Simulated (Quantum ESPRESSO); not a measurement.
# Energy of NaCl along an even scaling of the cell

System: NaCl (Fm-3m, 2 atoms in the cell).
Method: Kohn-Sham DFT of a periodic cell, rev-vdW-DF2, PseudoDojo 0.4.1 SR PBE standard, no spin polarisation (Quantum ESPRESSO 7.5).

The 7 runs differ only in the geometry, by an even scaling of the cell at fixed fractional positions. The structure derives from a Materials Project entry.

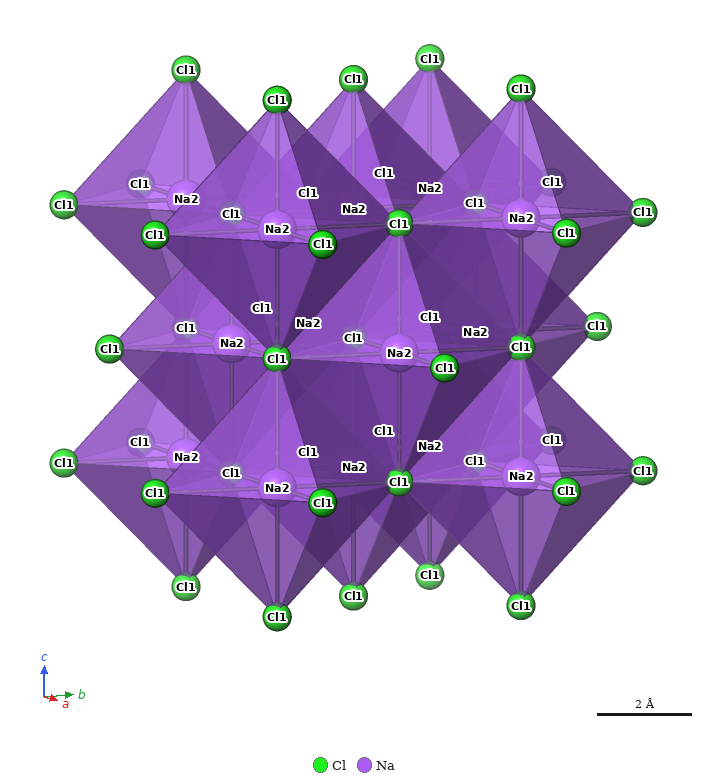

Figure 1. The structure of run 4 (polyhedral view of the cell 4 times as large as that of the calculation, set on its symmetry axes, seen slightly off an axis; polyhedra are completed across the faces of the cell; atoms are numbered from 1 in the order of the input).

### Input of run 4
```
&CONTROL
  calculation = 'scf'
  prefix = 'pwscf'
  outdir = './tmp'
  pseudo_dir = './pseudo'
  tprnfor = .true.
  tstress = .true.
  disk_io = 'nowf'
/
&SYSTEM
  ibrav = 0
  nat = 2
  ntyp = 2
  ecutwfc = 88
  nbnd = 14
  input_dft = 'vdw-df2-b86r'
  occupations = 'smearing'
  smearing = 'fd'
  degauss = 0.00367493
/
&ELECTRONS
  conv_thr = 4d-10
  electron_maxstep = 120
  mixing_beta = 0.5
/
ATOMIC_SPECIES
Cl    35.4500 Cl.upf
Na    22.9898 Na.upf
CELL_PARAMETERS angstrom
   0.0000000000    2.7940632177    2.7940632177
   2.7940632177    0.0000000000    2.7940632177
   2.7940632177    2.7940632177    0.0000000000
ATOMIC_POSITIONS crystal
Cl     0.5000000000    0.5000000000    0.5000000000
Na     0.0000000000    0.0000000000    0.0000000000
K_POINTS automatic
8 8 8 0 0 0
```

Command:
```bash
OMP_NUM_THREADS=1 pw.x -in pw.in > pw.out
```

Run 2 differs from it as follows:
```diff
-   0.0000000000    2.7940632177    2.7940632177
-   2.7940632177    0.0000000000    2.7940632177
-   2.7940632177    2.7940632177    0.0000000000
+   0.0000000000    2.7563009776    2.7563009776
+   2.7563009776    0.0000000000    2.7563009776
+   2.7563009776    2.7563009776    0.0000000000
```

### Results, with one run withheld

```csv
run,volume per atom (Å³),"free energy per atom, from the lowest run given (meV)",pressure (GPa),gap on the mesh (eV)
1,20.504,14.02,2.67,5.38
2,20.940,?,?,?
3,21.376,3.49,1.23,5.20
4,21.813,0.96,0.63,5.11
5,22.249,0.00,0.08,5.04
6,22.685,0.44,−0.41,4.96
7,23.121,2.14,−0.84,4.89
```

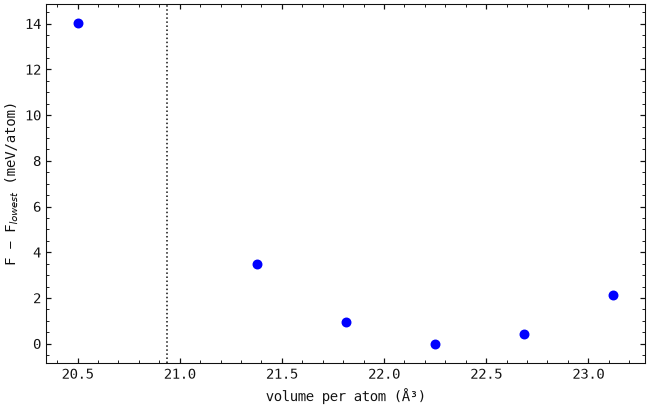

Figure 2. Free energy per atom of the runs given; the dotted line marks run 2.

Estimate the energy of run 2 from the others.

A cubic polynomial in V^(−2/3) (the Birch–Murnaghan form), fitted to the 6 runs given, misses them by under 0.01 meV per atom. With x = V^(−2/3) − 0.12764 Å⁻², it reads F = 0.55692 + 769.94 x + 2.5791e+05 x² + 7.0803e+05 x³ (meV per atom). At run 2 it gives 7.77 meV per atom, and the run itself gives 7.78. The slope of the fit gives a pressure −dF/dV of 1.92 GPa there, and the run prints 1.91 GPa. The fit has its minimum at 22.322 Å³ per atom, where V d²F/dV² gives 25.9 GPa: the bulk modulus at this level, since symmetry fixes the shape and the positions. The gap on the mesh goes, without turning, from 5.38 eV in run 1 to 4.89 eV in run 7; run 2 has 5.29 eV. These are gaps of this functional on this mesh, which can miss the band edges; they aren't the measured gap.

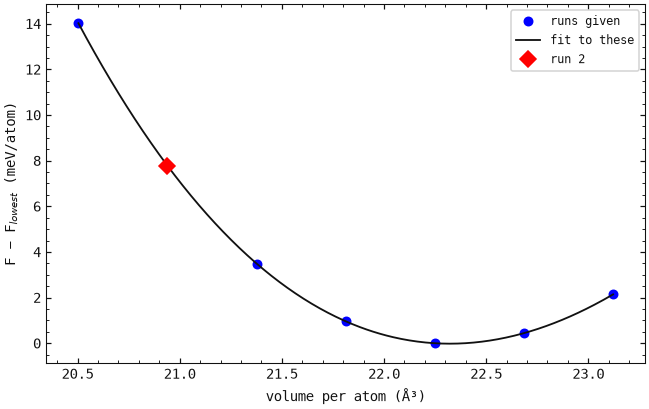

Figure 3. The fit and the withheld run.

### Some lines of the output (run 2)
```
[...]
     unit-cell volume          =     282.6224 (a.u.)^3
     number of k points=    29  Fermi-Dirac smearing, width (Ry)=  0.0037
     total energy              =    -124.51648493 Ry
     total energy              =    -124.52484721 Ry
     total energy              =    -124.52503282 Ry
     total energy              =    -124.52506133 Ry
     total energy              =    -124.52506303 Ry
     total energy              =    -124.52506313 Ry
     the Fermi energy is     3.9298 ev
!    total energy              =    -124.52506313 Ry
     The total energy is F=E-TS. E is the sum of the following terms:
     Computing stress (Cartesian axis) and pressure
          total   stress  (Ry/bohr**3)                   (kbar)     P=       19.14
```

Notes: Also noted for this run: potentials made for another functional. Points of doubt noted for this run: potentials made for another functional.

Timing: 7 timed runs behind this (rev-vdW-DF2 single point; inputs of 2 atoms) took 72 to 74 s of wall time each (median 72 s), on one thread of Intel Xeon 6975P-C (Granite Rapids). The hosts were shared with other jobs, which can slow a run.
